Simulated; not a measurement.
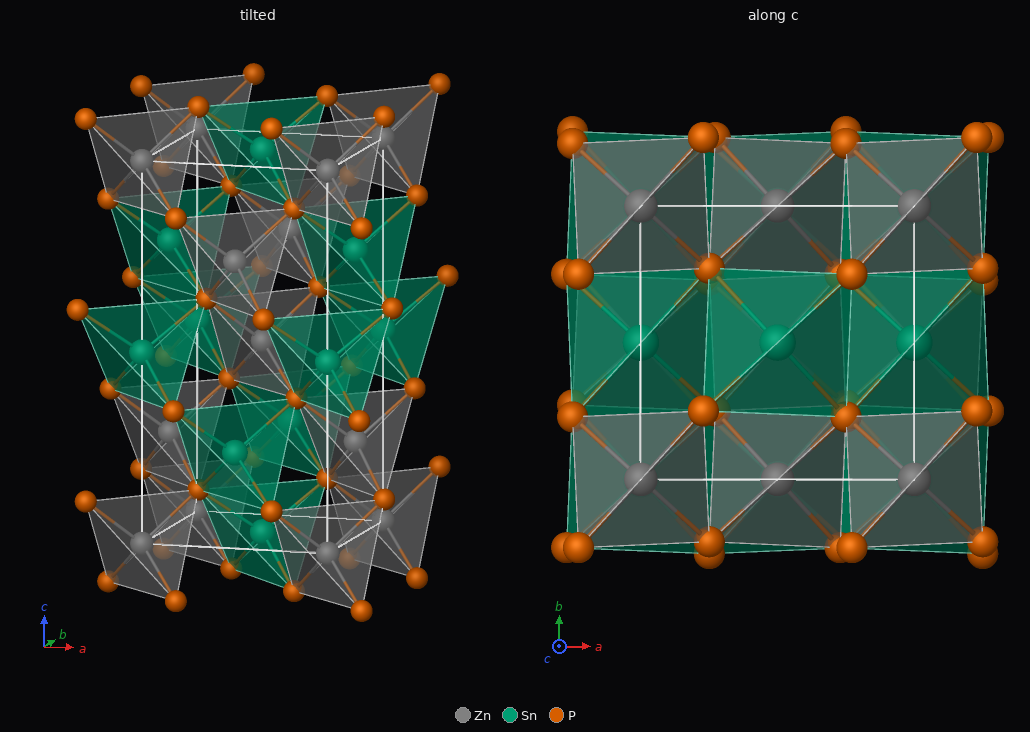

Crystal structure, polyhedral style, seen slightly off an axis and along the c axis. The parallelepiped is the conventional unit cell. Some atoms of the next cells are drawn as well.

ZnSnP₂, chalcopyrite, space group I-42d (No. 122), a = 5.650 Å, b = 5.650 Å, c = 11.327 Å, α = 90.00°, β = 90.00°, γ = 90.00°. Provenance: a structure listed in the Materials Project. Earlier steps of the study may have refined or changed the cell and positions. The program was used for an electronic-structure calculation on it.

This one geometry was computed with an electronic-structure code (DFT, plane waves, PAW) at five levels of theory: PBE0, r2SCAN, PBE with spin-orbit coupling, HSE06 and PBE. It was relaxed beforehand with r2SCAN.

Q: Which level gives the highest pressure at this volume, and what does that say about its equilibrium volume?

A: Highest: PBE with spin-orbit coupling (2.0 GPa) and PBE (2.0 GPa), which points to the largest equilibrium volume. Lowest, with the smallest volume: PBE0 (0.2 GPa), r2SCAN (0.0 GPa) and HSE06 (0.4 GPa). Levels within 0.5 GPa of each other can't be told apart.

Q: How does the band gap change with the level of theory?

A: PBE with spin-orbit coupling: a gap of 0.81 eV, direct; PBE: a gap of 0.83 eV, direct; r2SCAN: a gap of 1.25 eV, direct; HSE06: a gap of 1.68 eV, direct; PBE0: a gap of 2.28 eV, direct.

Q: Collect the results in a table.

A:
| level | cutoff (eV) | k-mesh of the run's cell | gap (eV) | pressure (GPa) |
| --- | --- | --- | --- | --- |
| PBE0 | 420 | 4×4×4 | 2.28 | 0.2 |
| r2SCAN | 500 | 6×6×6 | 1.25 | 0.0 |
| PBE with spin-orbit coupling | 420 | 6×6×6 | 0.81 | 2.0 |
| HSE06 | 420 | 4×4×4 | 1.68 | 0.4 |
| PBE | 420 | 6×6×6 | 0.83 | 2.0 |

Gaps are taken on the k-mesh, the band path or extra points of each run.

Timing: 5 timed runs behind this (inputs of 8 atoms) took 11 s to 4 min of wall time each (median 58 s), on 4 threads of Intel Xeon Platinum 8488C (Sapphire Rapids). For example: PBE band structure, 11 s; r2SCAN single point, 13 s; HSE06 single point, 3.2 min; PBE0 single point, 4 min. Launch command: `dft run input.yaml --threads 4 --pin off --max-ram 5529MiB --backend cpu --events-out ev --progress --plain --runs-dir out`. Each time covers all that its run computed. The hosts were shared with other jobs. The program was a development build.
